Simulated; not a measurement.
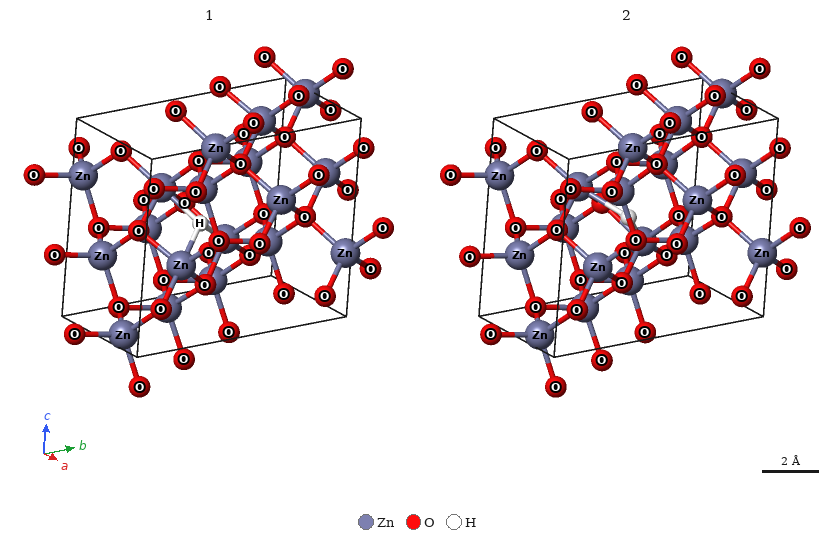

Two geometries of a defect cell of composition Zn₁₈HO₁₈, drawn at one scale. One is the start of a relaxation, the other its converged end. Style: ball-and-stick. Shown: the cell of the calculation, reduced to other axes (origin shifted), slightly off an axis. Lengths and directions refer to the drawn axes.

All numbers below come from an electronic-structure code, DFT PBE, scalar-relativistic, plane waves, PAW. (plane-wave cutoff 420 eV; k-point mesh 2 × 2 × 2; occupations gaussian; smearing width 0.02 eV; mesh shifted by (0.5, 0.5, 0.5); collinear spin; atoms relaxed in a fixed cell; force threshold 0.03 eV/Å; at most 40 steps)

Which geometry has the lower energy?

Structure 1 is the relaxed one. Atoms near the defect were shaken at random by about 0.05 Å in each direction, so part of the fall in energy undoes that. Over 4 geometry steps the energy falls by 0.609 eV per cell of the calculation. Largest force component: 1.2 eV/Å at the start, 0.012 eV/Å at the end. The atom that moves furthest is the H atom (0.52 Å along [−2 −3 −2]). By element the largest moves are H 0.52 Å, Zn 0.15 Å, O 0.10 Å. The cell doesn't change. Among the contacts that change: H–Zn 2.287 → 1.938 Å, H–Zn 2.248 → 1.937 Å, O–Zn 2.106 → 2.001 Å, O–Zn 2.080 → 1.982 Å. Bond angles that change, for instance: Zn–O–Zn 114.7° → 104.6°, O–Zn–O 116.4° → 106.5°, Zn–O–Zn 113.3° → 104.6°.

Limits of the set-up: the periodic images lie only 7.8 Å apart, so the values are limited by the cell's size.

Cost: the PBE relaxation behind this (37 atoms in its input) needed 2.9 min (wall time) on 8 threads of Arm Neoverse V1, with a peak memory of 3.3 GiB. The command was `dft run input.yaml --threads 8 --pin off --max-ram 16384MiB --backend cpu --events-out ev --progress --plain --runs-dir out`. The host was shared, so the time is rough. The program was a development build.
